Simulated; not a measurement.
## Energy of WN$_{2}$ along a strain of the cell

System: WN$_{2}$ (3 atoms in the cell).
Method: DFT PBEsol, scalar-relativistic, plane waves, PAW, no spin polarisation.

The 6 runs differ only in the geometry, by a strain of the cell at fixed fractional positions. Against run 4, the strain is εxx = η. The structure derives from a Materials Project entry.

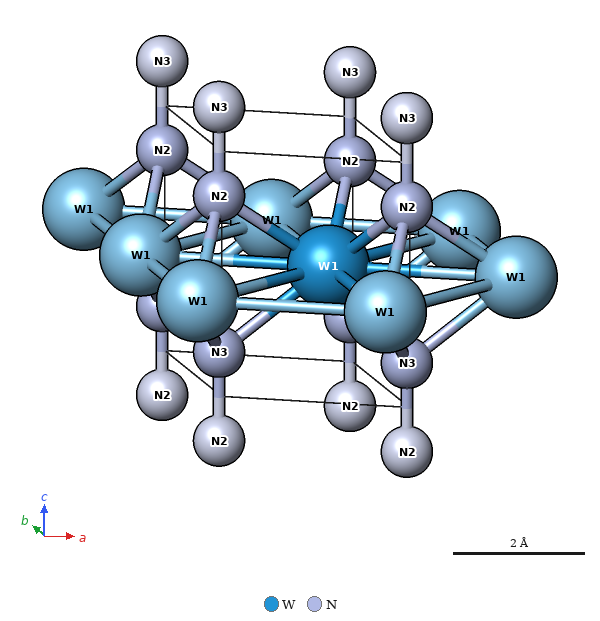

Figure 1. The structure of run 4 (ball-and-stick view of the cell of the calculation, seen slightly off an axis; neighbours outside the cell are drawn fainter; atoms are numbered from 1 in the order of the input).

## Input of run 4
```yaml
crystal:
  lattice:
    - [2.963385736, 0.0, 0.0]
    - [-1.481692868, 2.5079325013, 0.0]
    - [0.0, 0.0, 3.8891751299]
  atoms:
    - { symbol: W, position: [0.6688767019, 0.3333333333, 0.5] }
    - { symbol: "N", position: [0.9854967919, 0.0, 0.8187719385] }
    - { symbol: "N", position: [0.9854967919, 0.0, 0.1812280615] }
basis:
  ecutwfc: 520.0
kpoints:
  mp_grid: { grid: [12, 12, 8] }
hamiltonian:
  xc: pbesol
scf:
  occupations: { method: gaussian, width: 0.05 }
output:
  forces: true
  stress: true
  eigenvalues: true
```

Command:
```bash
dft run input.yaml --threads 1 --pin off --max-ram 2048MiB --backend cpu --events-out ev --progress --plain --runs-dir out
```

Run 5 differs from it as follows:
```diff
-    - [2.963385736, 0.0, 0.0]
-    - [-1.481692868, 2.5079325013, 0.0]
+    - [3.0311500536, 0.0, 0.0]
+    - [-1.5155750268, 2.5079325013, 0.0]
```

## Results, with one run withheld

```tsv
run	strain parameter η (%)	free energy per atom, from the lowest run given (meV)	pressure (GPa)	gap on the mesh (eV)
1	−9.1176	113.68	31.75	0.92
2	−4.5539	11.43	9.29	1.10
3	−2.2769	0.00	0.45	1.11
4	0.0000	9.26	−7.11	1.02
5	2.2867	?	?	?
6	4.5637	76.67	−19.06	0.83
```

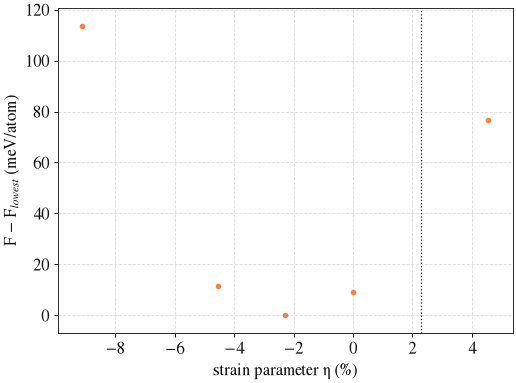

Figure 2. Free energy per atom of the runs given; the dotted line marks run 5.

What should run 5 give?

A cubic polynomial in the coordinate, fitted to the 5 runs given, misses them by at most 0.14 meV per atom. With x = η + 2.2769, it reads F = −0.13695 − 0.19863 x + 2.0366 x² − 0.05356 x³ (meV per atom). At run 5 it gives 36.28 meV per atom, and the run itself gives 35.89. The fit has its minimum at η = −2.2280 %. The gap on the mesh lies between 0.83 eV (run 6) and 1.11 eV (run 3); run 5 has 0.92 eV. These are gaps of this functional on this mesh, which can miss the band edges; they aren't the measured gap.

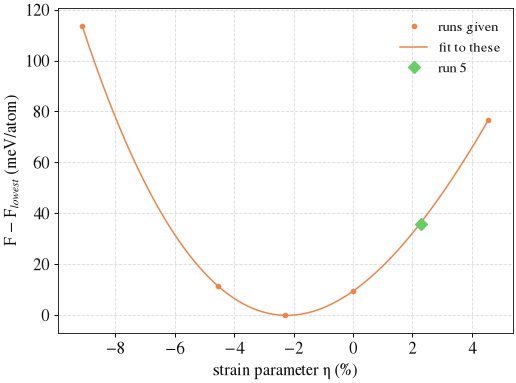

Figure 3. The fit and the withheld run.

## Output, shortened to warnings, some set-up lines, iterations and results (run 5)
```
Basis set: ecut = 520 eV, 811 PW (Γ), exchange–correlation on 48×48×60 points (8 copies of the dense FFT grid, shifted against one another)
Symmetry: 2 space group operations
k-points: 370 of 1152 (time reversal used)
Initial density: superposition of atomic densities (neutral atoms: chi_scale 0, normalization atom), corrected by the library's trained network
[...]
SCF iter   1: F=—  HF=-11014.831191 eV  |F-HF|=—  |Δ(HF+E_count)|=         —  Δρ=1.91e-2  dr2=9.71e-2  ethr=1.77e-3  ⟨swp⟩=6.0  Hψ=31626  notcnv=0
SCF iter   2: F=—  HF=-11014.815693 eV  |F-HF|=—  |Δ(HF+E_count)|=   1.55e-2  Δρ=6.99e-3  dr2=1.32e-2  ethr=4.05e-4  ⟨swp⟩=2.0  Hψ=10141  notcnv=0
SCF iter   3: F=—  HF=-11014.813721 eV  |F-HF|=—  |Δ(HF+E_count)|=   1.97e-3  Δρ=9.21e-4  dr2=1.29e-4  ethr=5.49e-5  ⟨swp⟩=2.5  Hψ=8194  notcnv=0
SCF iter   4: F=—  HF=-11014.813714 eV  |F-HF|=—  |Δ(HF+E_count)|=   6.41e-6  Δρ=1.28e-4  dr2=3.32e-6  ethr=5.39e-7  ⟨swp⟩=2.4  Hψ=9237  notcnv=0
SCF iter   5: F=—  HF=-11014.813706 eV  |F-HF|=—  |Δ(HF+E_count)|=   8.24e-6  Δρ=3.37e-5  dr2=1.43e-7  ethr=1.38e-8  ⟨swp⟩=2.1  Hψ=8772  notcnv=0
SCF iter   6: F=-11014.813706 eV  HF=-11014.813706 eV  |F-HF|=1.56e-9  |Δ(HF+E_count)|=   1.56e-9  Δρ=7.63e-6  dr2=6.86e-9  ethr=4.17e-10  ⟨swp⟩=6.0  Hψ=27274  notcnv=0
SCF 1 converged in 6 iterations: F = -11014.813706 eV  dr2 = 6.86e-9
SCF converged after 6 iterations
Free energy (F): -11014.813706 eV
Harris-Foulkes:  -11014.813706 eV  (|F-HF|=1.56e-9)
Internal energy: -11014.813706 eV  (E = F + TS)
E sigma→0 (E₀):  -11014.813706 eV
Fermi energy:    17.418265 eV
--- Per-component energies (eV) ---
  E_band       = -102.903445
  E_kinetic    = 711.211258
  E_local      = -1086.572510  (includes V_loc(G=0)·N_el)
  E_nonlocal   = 92.984999
  E_hartree    = 366.968809
  E_xc         = -383.369352
  E_vxc        = -389.475733  (∫ρ·V_xc dr)
  E_paw        = -8680.524437  (= ΣΔE_a)
  E_vpaw       = -164.989180  (= ΣTr[D̂ρ^β])
  E_aug_tail   = -0.000009  (compensation charges beyond the density's cutoff)
  E_ewald      = -2035.790454
  E_core_change = 0.277990  (= ΣΔE_core)
  E_smearing   = -0.000000  (= −TS)
  E_closure    = 0.000000  (closes the sum)
  Σ components = -11014.813706   (vs F -11014.813706, Δ=0.00e0)
--- Forces (eV/Å), atoms counted from 1 ---
  atom   1  W     -1.19161319    -0.15738393     0.00000000
  atom   2  N      0.59580959     0.07869722    -0.43113676
  atom   3  N      0.59580959     0.07869722     0.43113676
  max |Σ_I F_I| component: 1.05e-5 eV/Å
--- Stress (GPa, compression-positive) ---
      -24.917396      -0.462091       0.000000
       -0.462091      -8.785003       0.000000
        0.000000       0.000000      -7.028050
  P = ⅓ Tr σ = -13.5768 GPa (-135.768 kbar)
```

Notes: Spin–orbit coupling is left out, which matters for W.

Run times: 6 timed runs behind this (PBEsol single point; inputs of 3 atoms) took 13 to 24 s of wall time each (median 15 s), on one thread of AMD EPYC 7R43 (Zen 3). The hosts were shared, so the times are rough. The program was a development build.
